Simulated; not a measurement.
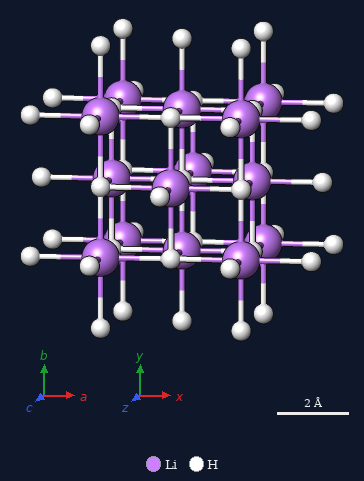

Crystalline LiH (Fm-3m): the cell is strained equally along x and y and separately along z, with the atoms kept at their fractional coordinates. x, y and z are the Cartesian axes of the input. The picture shows the reference cell. The picture is a ball-and-stick view of the conventional cell (4 times the calculation's cell), seen along the c axis, with a slight tilt. Lengths and directions refer to the drawn axes.

Computed with DFT PBE, scalar-relativistic, plane waves, PAW. Settings: plane-wave cutoff 420 eV; k-point mesh 10 × 10 × 10; occupations gaussian; smearing width 0.05 eV; no spin polarisation. Energies (free energies at the smearing named) are counted from the cell as listed in its source, which wasn't relaxed.

```
Li H
1.0
     0.00000    2.03250    2.03250
     2.03250    0.00000    2.03250
     2.03250    2.03250    0.00000
Li H
1 1
Direct
  0.00000 0.00000 0.00000
  0.50000 0.50000 0.50000
```

**Give the energy at each point on a grid with rows −0.080, −0.040, 0.000, 0.040, 0.080 and columns −0.080, −0.040, 0.000, 0.040, 0.080 (strain along x and y; strain along z).**

Rows: strain along x and y; columns: strain along z; values in meV/atom.

```
        −0.080  −0.040  0.000  0.040  0.080
−0.080    41.1    27.9   23.6   25.6   31.8
−0.040    15.5     4.3    1.8    5.5   13.4
 0.000     9.3     0.3    0.0    5.7   15.4
 0.040    16.8    10.3   12.4   20.3   32.1
 0.080    33.6    30.0   34.6   44.9   59.0
```

In pairs of (strain along x and y; strain along z): the lowest computed point lies at (0.000, 0.000) (0.0 meV/atom), the highest at (0.080, 0.080) (59.0 meV/atom). The valley is tilted: raising the in-plane strain is made harder by raising the strain along z. Over the ranges scanned the energy rises more along the first axis, the in-plane strain. The pressure runs from −6.3 GPa at (0.080, 0.080) to 10.6 GPa at (−0.080, −0.080).

As a map, interpolated between the computed points (dots):

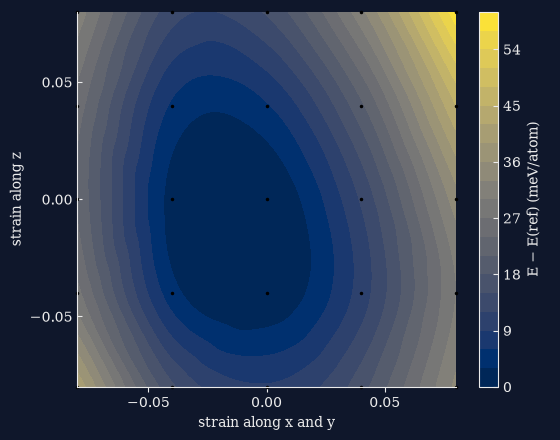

Time and hardware: 25 of the runs behind this (PBE single point; inputs of 2 atoms) took 0.41 to 1 s of wall time each (median 0.75 s), on one thread of Arm Neoverse V2. Launch command: `dft run input.yaml --threads 1 --pin off --max-ram 2560MiB --backend cpu --events-out ev --progress --plain --runs-dir out`. The hosts were shared with other jobs. The program was a development build.
